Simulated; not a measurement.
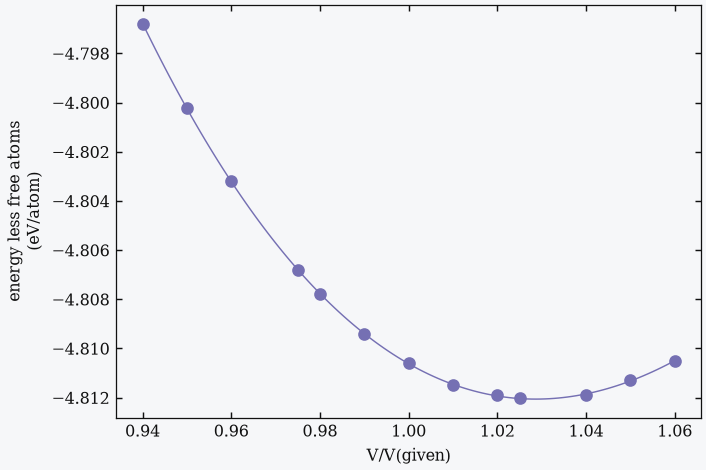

The plot gives the computed energy less free atoms against V/V(given).

Method: periodic Kohn-Sham DFT of a crystal at fixed atoms, scaled to the stated factor times the given cell; pressure positive in compression, energy less spherical unpolarised free atoms. Level: PBE.

Q: For which of these solids was it computed?
A. Li, R-3m (No. 166), 21.1 Å³/atom
B. InSe, R3m (No. 160), 28.8 Å³/atom
C. LiF, Fm-3m (No. 225), 8.2 Å³/atom

A: C, LiF: energy less free atoms from −4.8120 eV/atom to −4.7968 eV/atom, V0 8.403 Å³/atom, B0 67.5 GPa. The others give: Li, energy less free atoms from −1.9053 eV/atom to −1.8971 eV/atom; InSe, energy less free atoms from −3.5353 eV/atom to −3.4909 eV/atom.

For InSe, limits of the calculation: small gap, it may come from the mesh; the atomic fractions, and in a volume scan the shape, are frozen while scaling, which makes layered, chain and framework solids too stiff.

For Li, limits of the calculation: the atomic fractions, and in a volume scan the shape, are frozen while scaling, which makes layered, chain and framework solids too stiff.

Timing: 21 timed runs behind this (inputs of 2 to 4 atoms) took 2.6 to 90 s of wall time each (median 3.5 s), on one thread of Arm Neoverse V1 or Intel Xeon Platinum 8488C (Sapphire Rapids). The hosts were shared, so the times are rough. The program was a development build.
